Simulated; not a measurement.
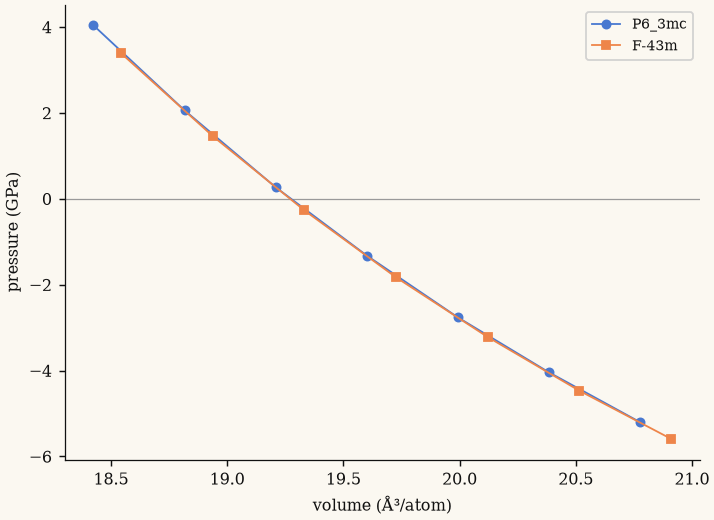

Figure. Pressure against volume, with one curve for each structure, for ZnS.

Settings that differ: P6_3mc: k mesh 8×8×2; F-43m: k mesh 9×9×9.

The fitted equilibrium volumes, smallest first, are F-43m 19.267, P6_3mc 19.273 Å³/atom. The fitted bulk moduli, smallest first, are P6_3mc 81.4, F-43m 81.5 GPa. For P6_3mc, the pressure falls from 4.04 GPa at volume 18.42 Å³/atom to −5.20 GPa at 20.78 Å³/atom, and changes sign near 19.27 Å³/atom. For F-43m, the pressure falls from 3.39 GPa at volume 18.54 Å³/atom to −5.59 GPa at 20.91 Å³/atom, and changes sign near 19.27 Å³/atom.

Computed with an electronic-structure code: plane-wave DFT, no spin polarisation; energies at scaled volumes of the given cell, shape and fractions fixed, counted from the fit's minimum, third-order Birch-Murnaghan fit. Level: r2SCAN with D3(BJ).

occupations Fermi–Dirac; smearing width 0.05 eV; potentials built-in PAW; wave cutoff 500 eV; density cutoff 2000 eV.

Keep in mind: the atomic fractions, and in a volume scan the shape, are frozen while scaling, which makes layered, chain and framework solids too stiff.

Cost: of two timed runs behind this (r2SCAN+D3(BJ) equation of state; inputs of 2 to 12 atoms), the shorter took 16 s of wall time and the longer 3 min, on 2 threads of Intel Xeon Platinum 8375C (Ice Lake) or Intel Xeon Platinum 8488C (Sapphire Rapids). The hosts were shared, so the times are rough. The program was a development build.
